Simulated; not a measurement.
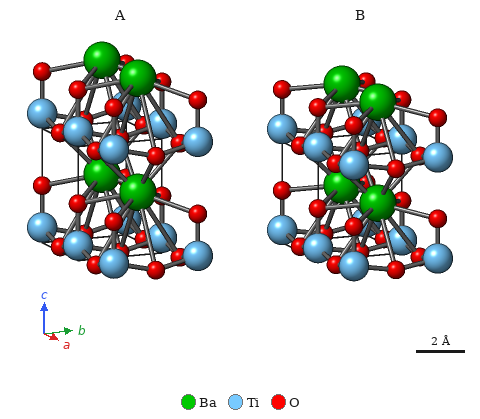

Two geometries of crystalline BaTiO3 (set up in P4mm), drawn at one scale. One is the start of a relaxation, the other its converged end. The picture is a ball-and-stick view of the cell of the calculation, repeated 2 × 1 × 2 with one cell outlined, seen slightly off an axis.

These are results of DFT PBE, scalar-relativistic, plane waves, PAW, not measurements. Settings: plane-wave cutoff 420 eV; k-point mesh 8 × 8 × 6; occupations gaussian; smearing width 0.02 eV; no spin polarisation; cell relaxed at fixed a, b, gamma; force threshold 0.008 eV/Å; at most 40 steps.

Q: Which geometry has the lower energy?

A: Structure A is the relaxed one. Case: biaxial strain in the a-b plane of -4.5 %; c and atoms relaxed. The largest move relative to the cell is that of the Ba atom, 0.12 Å along +c. By element the largest moves are Ba 0.12 Å, O 0.08 Å, Ti 0.04 Å. Cell: a = b unchanged at 3.806 Å, c 4.314 → 4.871 Å (+12.9 %). Volume +12.9 %. Among the contacts that change: Ba–O 3.112 → 3.503 Å, Ba–Ti 3.436 → 3.668 Å, Ba–Ti 3.462 → 3.592 Å, O–Ti 1.689 → 1.785 Å. Bond angles that change, for instance: Ba–O–Ba 161.2° → 150.6°, O–Ti–O 160.6° → 153.5°, Ti–O–Ti 160.6° → 153.5°. The space group stays P4mm (No. 99). Over 13 accepted moves (17 points after the start) the energy falls by 60.6 meV per atom. The largest force component goes from 2.8 to 0.00014 eV/Å. The pressure goes from 19.80 to 3.51 GPa. The SCF was repeated 4 times at an unchanged geometry on a basis and grid sized afresh for the cell, which shifted the energy by 8.3 meV per atom at most.

Run time: the PBE cell relaxation behind this (5 atoms in its input) took 3.3 min on one thread of Intel Xeon Platinum 8488C (Sapphire Rapids), with a peak memory of 0.47 GiB. Launch command: `dft run input.yaml --threads 1 --pin off --max-ram 2560MiB --backend cpu --events-out ev --progress --plain --runs-dir out`. The host was shared with other jobs. The program was a development build.
